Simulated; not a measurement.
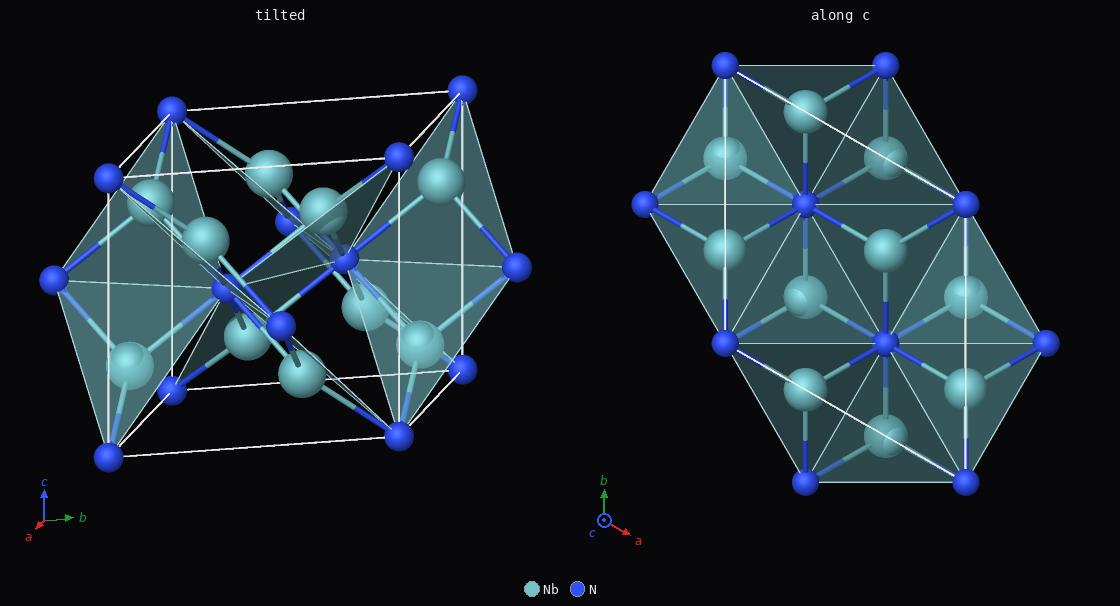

The figure gives a polyhedral picture of the atoms, viewed slightly off an axis and along the c axis. One conventional unit cell is framed, with atoms on its boundary repeated. Some neighbours outside the box are added. Cell: a = 5.32 Å, b = 5.32 Å, c = 4.99 Å, α = 90.00°, β = 90.00°, γ = 120.00°.

The model was built from a structure listed in the Materials Project. Earlier steps of the study, as a rule a relaxation of our own, may have changed the cell and positions, so they can lie some per cent off the listed ones. A calculation with the program used it as input.

State composition, symmetry and coordination.

The formula is Nb2N. It belongs to space group P-31m (No. 162) and has a primitive hexagonal lattice. Atoms per cell: 9 (6 Nb, 3 N). The neighbours of Nb are three N at about 2.2 Å. The N atoms are each bonded to six Nb in an octahedral arrangement at about 2.2 Å. Some metal-metal contacts may not be counted. The bonds build a three-dimensional framework.

Method used: DFT PBE, scalar-relativistic, plane waves, PAW. It ran with 420 eV cutoff, a 12×12×8 mesh of k-points, Gaussian smearing of 0.1 eV, no spin polarisation.

Metal, semiconductor or insulator?

No gap: in this calculation bands cross the Fermi level.

Give the Bader charge of each element.

Nb +0.86 e; N -1.71 e.

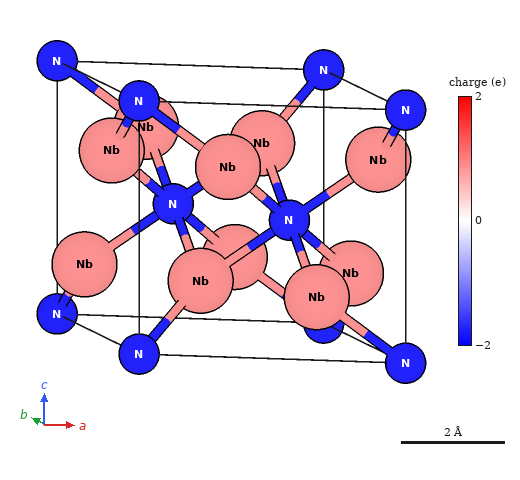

The atoms coloured by those charges. The run's cell of 9 atoms is drawn.

Do the forces and the stress vanish for this geometry?

Yes. All forces vanish to within 0.01 eV/Å. The pressure is 0.0 GPa, close to zero.

The PBE single point behind this (9 atoms in its input) took 4.4 min on one thread of Arm Neoverse V2, with a peak memory of 1.4 GiB. Command: `dft run input.yaml --threads 1 --pin off --max-ram 2560MiB --backend cpu --events-out ev --progress --plain --runs-dir out`. The host was shared, and the program was a development build.
